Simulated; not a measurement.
WSe$_{2}$: several calculations on one system

Part 1: Relaxation

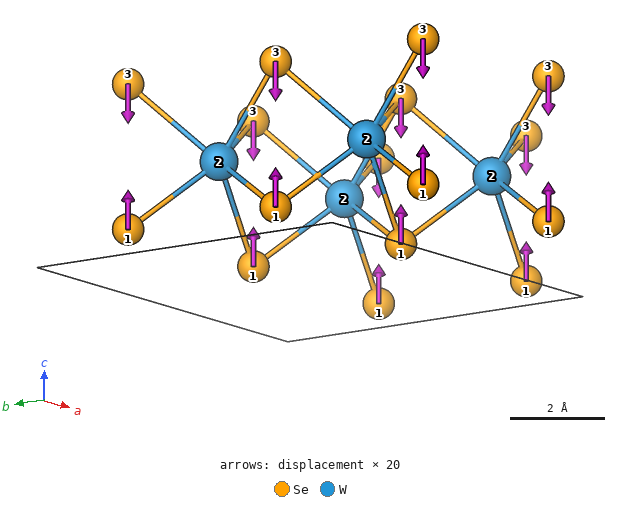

A relaxation of a slab of composition WSe₂. The starting structure is drawn; purple arrows show the displacements, 20 times their true length.

Style: ball-and-stick. Shown: the 2 × 2 repeat of the cell, outlined in the plane, without the vacuum, from a free direction.

Case: biaxial strain +0.040, atoms relaxed.

Computed with DFT PBE+D3(BJ), scalar-relativistic, plane waves, PAW. Settings: plane-wave cutoff 420 eV; k-point mesh 12 × 12 × 1; occupations gaussian; smearing width 0.02 eV; no spin polarisation; atoms relaxed in a fixed cell; force threshold 0.01 eV/Å; at most 40 steps.

Q: Atoms of which element are displaced furthest, and by how much?

A: Selenium: up to 0.047 Å, against 0.000 Å for tungsten.

Q: What did the optimiser do to the structure, and how much energy did it gain?

A: After 2 accepted moves (4 points after the start) the energy has fallen by 35.5 meV per cell of the calculation. The largest force component goes from 0.74 to 0.00012 eV/Å. The line search rejected the trial step at point 1 of the run, counted from 0. 1 step only repeated the SCF at the same geometry. The largest moves, 0.047 Å, are those of Se1 and Se3. Se3 goes along the normal (−c). W stays in place. The cell stays as it was. Some distances before and after: Se1–W2 2.594 → 2.564 Å. Cost: 25 s on 2 threads of Intel(R) Xeon(R) 6975P-C (Granite Rapids), on a shared host, peak memory 0.63 GiB.

Part 2: Relaxation

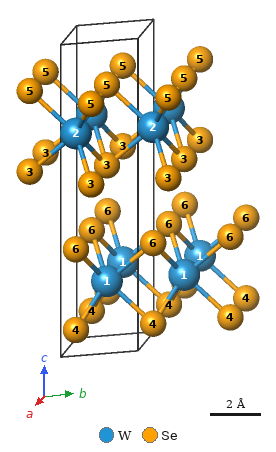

This is the input geometry for a relaxation of solid WSe$_{2}$ (set up in P6_3/mmc). Style: ball-and-stick. Shown: the cell of the calculation, repeated 2 × 2 × 1 with one cell outlined, slightly off an axis.

These are results of DFT PBEsol+D3(BJ), scalar-relativistic, plane waves, PAW, not measurements.

Input file:
```yaml
crystal:
  lattice:
    - [3.2899984505, 0.0, 0.0]
    - [-1.6449992252, 2.8492222365, 0.0]
    - [0.0, 0.0, 12.97]
  atoms:
    - { symbol: W, position: [0.3333333333, 0.6666666667, 0.25] }
    - { symbol: W, position: [0.6666666667, 0.3333333333, 0.75] }
    - { symbol: Se, position: [0.3333333333, 0.6666666667, 0.621] }
    - { symbol: Se, position: [0.6666666667, 0.3333333333, 0.121] }
    - { symbol: Se, position: [0.3333333333, 0.6666666667, 0.879] }
    - { symbol: Se, position: [0.6666666667, 0.3333333333, 0.379] }
basis:
  ecutwfc: 420
kpoints:
  mp_grid: { grid: [12, 12, 2] }
hamiltonian:
  xc: pbesol
  dispersion: d3bj
scf:
  occupations: { method: gaussian, width: 0.02 }
output:
  forces: true
  stress: true
  eigenvalues: true
  write_density: true
  write_potential: true
  elf: true
  volumetric_format: npy
relax:
  adjacent_minimum: "off"
  f_tol: 0.005
  max_steps: 80
  cell: { stress_tol: 0.05 }
```

Launched with:
```bash
dft run input.yaml --threads 1 --pin off --max-ram 2560MiB --backend cpu --events-out ev --progress --plain --runs-dir out
```

Predict the outcome.

Answer. The energy falls by 0.133 eV per cell of the calculation in 4 accepted moves (7 points after the start). The largest force component goes from 0.11 to 0.0013 eV/Å. Pressure: −4.81 GPa at the start and 0.00 GPa at the end. The line search rejected the trial steps at points 1, 4 of the run, counted from 0. The SCF was repeated once at an unchanged geometry on a basis and grid sized afresh for the cell, which shifted the energy by 1.8 meV per cell of the calculation at most. The largest moves relative to the cell, 0.080 Å, are those of Se3, Se4, Se5 and Se6. Se5 goes along +c. W stays in place. Cell: a = b 3.290 → 3.230 Å (−1.8 %), c 12.970 → 12.415 Å (−4.3 %). Volume −7.7 %. Some distances before and after: W1–W1 3.290 → 3.230 Å, W1–Se4 2.531 → 2.511 Å. Cost: 88 s on 1 thread of Intel(R) Xeon(R) Platinum 8488C (Sapphire Rapids) (shared host), peak memory 0.6 GiB.

History of the run:

```json
{"step": "0", "E − E(0), meV/atom": "0.00", "largest force component, eV/Å": "0.1123", "pressure, GPa": "-4.81", "volume, Å³/atom": "20.263", "note": ""}
{"step": "1", "E − E(0), meV/atom": "10.98", "largest force component, eV/Å": "0.1453", "pressure, GPa": "6.44", "volume, Å³/atom": "17.510", "note": "rejected"}
{"step": "2", "E − E(0), meV/atom": "-19.38", "largest force component, eV/Å": "0.0588", "pressure, GPa": "-1.71", "volume, Å³/atom": "19.207", "note": ""}
{"step": "3", "E − E(0), meV/atom": "-22.14", "largest force component, eV/Å": "0.0578", "pressure, GPa": "0.12", "volume, Å³/atom": "18.577", "note": ""}
{"step": "4", "E − E(0), meV/atom": "-22.04", "largest force component, eV/Å": "0.1410", "pressure, GPa": "0.67", "volume, Å³/atom": "18.710", "note": "rejected"}
{"step": "5", "E − E(0), meV/atom": "-22.35", "largest force component, eV/Å": "0.0126", "pressure, GPa": "0.07", "volume, Å³/atom": "18.654", "note": ""}
{"step": "6", "E − E(0), meV/atom": "-22.38", "largest force component, eV/Å": "0.0015", "pressure, GPa": "0.00", "volume, Å³/atom": "18.700", "note": ""}
{"step": "7", "E − E(0), meV/atom": "-22.09", "largest force component, eV/Å": "0.0013", "pressure, GPa": "0.00", "volume, Å³/atom": "18.700", "note": "same geometry, new basis"}
```

The end point in the same view:

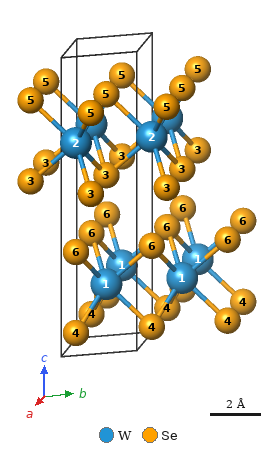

Part 3: Series

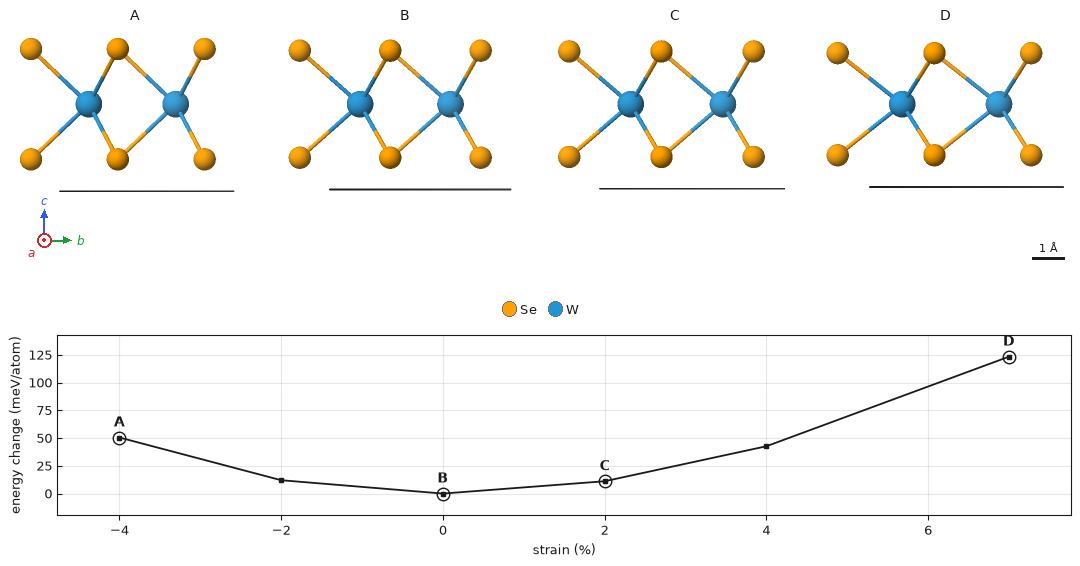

Members of a series of calculations on a slab of composition WSe2 (cut from the P6_3/mmc phase), marked on the first curve. The picture is a ball-and-stick view of the 2 × 2 repeat of the cell, outlined in the plane, without the vacuum, seen along the a axis.

All numbers below come from DFT PBE+D3(BJ), scalar-relativistic, plane waves, PAW. Set-up: plane-wave cutoff 420 eV; k-point mesh 12 × 12 × 1; occupations gaussian; smearing width 0.02 eV; no spin polarisation.

Which kind of strain is it, and how does the structure respond?

Answer. A sheet under strain in its plane, biaxially. A (strain −4.0 %): energy change 50.5 meV/atom. B (strain 0.0 %): energy change 0.0 meV/atom. C (strain 2.0 %): energy change 11.1 meV/atom. D (strain 7.0 %): energy change 123 meV/atom. The rest compares A with D. In the plane the drawn cell goes a 6.308 → 7.031 Å (+11.5 %), b 6.308 → 7.031 Å (+11.5 %). Among the bonded contacts that change: Se–W 2.516 → 2.589 Å.

Part 4: Scan

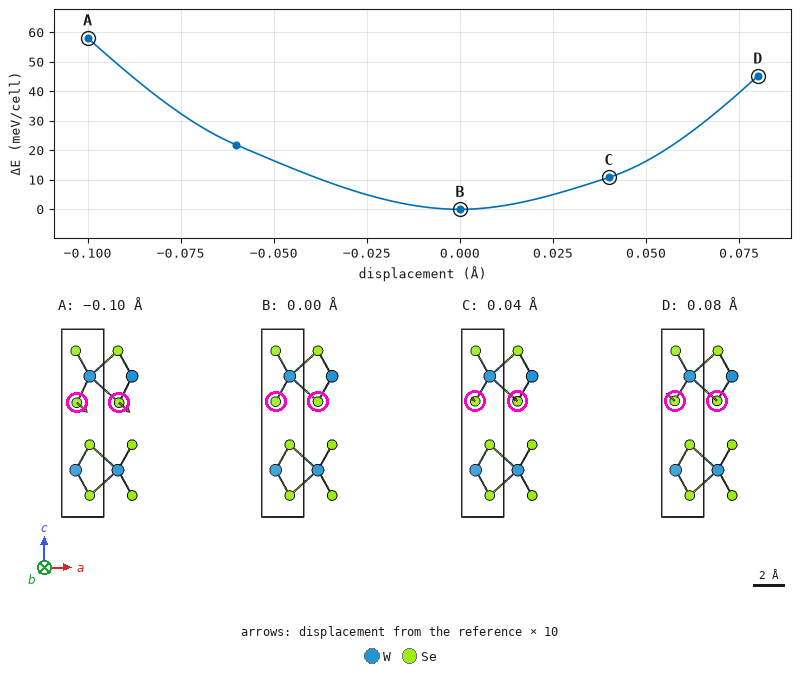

A scan of crystalline WSe₂ (P6_3/mmc): a Se atom (one in each cell of 6 atoms) is moved towards the nearest copy of atom 2 (W) at 2.511 Å, all else fixed. The lettered frames are marked on the plot. Style: ball-and-stick. Shown: the cell of the calculation, repeated 2 × 2 × 1 with one cell outlined, along the b axis. The ringed atoms are those of the scanned coordinate. Orange arrows: displacements from the reference.

Method: DFT PBEsol+D3(BJ), scalar-relativistic, plane waves, PAW. Set-up: plane-wave cutoff 420 eV; k-point mesh 12 × 12 × 4; occupations gaussian; smearing width 0.05 eV; no spin polarisation. Energies (free energies at the smearing named) are counted from the relaxed crystal.

Question: What does the scan show?

Answer: The lowest computed point lies at the displacement 0.00 Å (0.0 meV/cell). The end points stand at 58.1 meV/cell (−0.10 Å) and 45.2 meV/cell (0.08 Å). A fit over the points gives a curvature at zero of about 13 eV/Å². The distortion takes the space group from P6_3/mmc to Cm.
